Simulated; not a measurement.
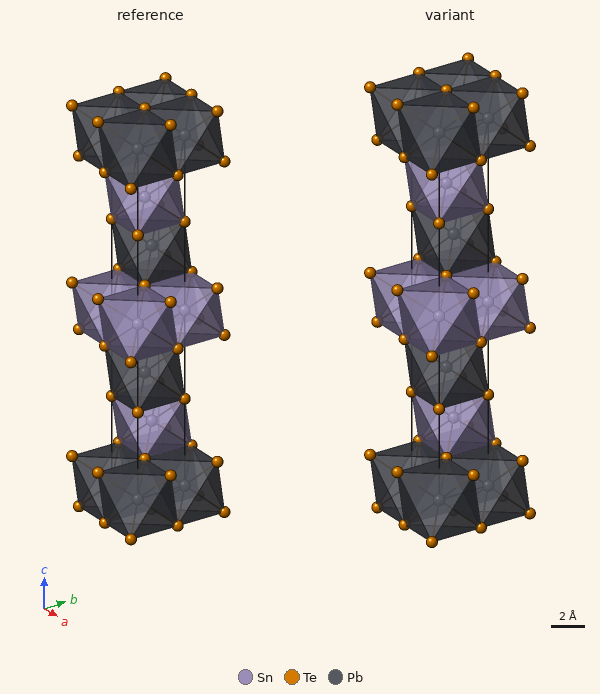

Left: a symmetric starting cell of SnTe2Pb. Right: the same structure after one change, at the same scale. A polyhedral model of the conventional cell (3 times the calculation's cell), seen slightly off an axis. Lengths and directions refer to the drawn axes.

The calculation used an electronic-structure code, DFT LDA, scalar-relativistic, plane waves, PAW. (plane-wave cutoff 420 eV; k-point mesh 9 × 9 × 9; occupations gaussian; smearing width 0.05 eV; no spin polarisation)

Which change leads from the left to the right?

All lengths are scaled by +4.8 % (volume +15.3 %), the atoms keeping their fractional coordinates. No relaxation follows. The starting cell wasn't computed here and needn't be at equilibrium, so pressure and forces aren't due to the change alone.

What does the change do?

Some distances before and after: Pb–Te 3.261 → 3.419 Å, Sn–Te 3.196 → 3.351 Å. The space group stays R-3m (No. 166). The pressure is −6.5 GPa (not all of it need come from the change, since the unchanged cell can be under pressure at this level too). The largest forces, 0.023 eV/Å, act on 2 Te atoms of the calculation's cell.

Timing: the LDA single point behind this (4 atoms in its input) needed 48 s of wall time on one thread (processor not recorded). The program was a development build.
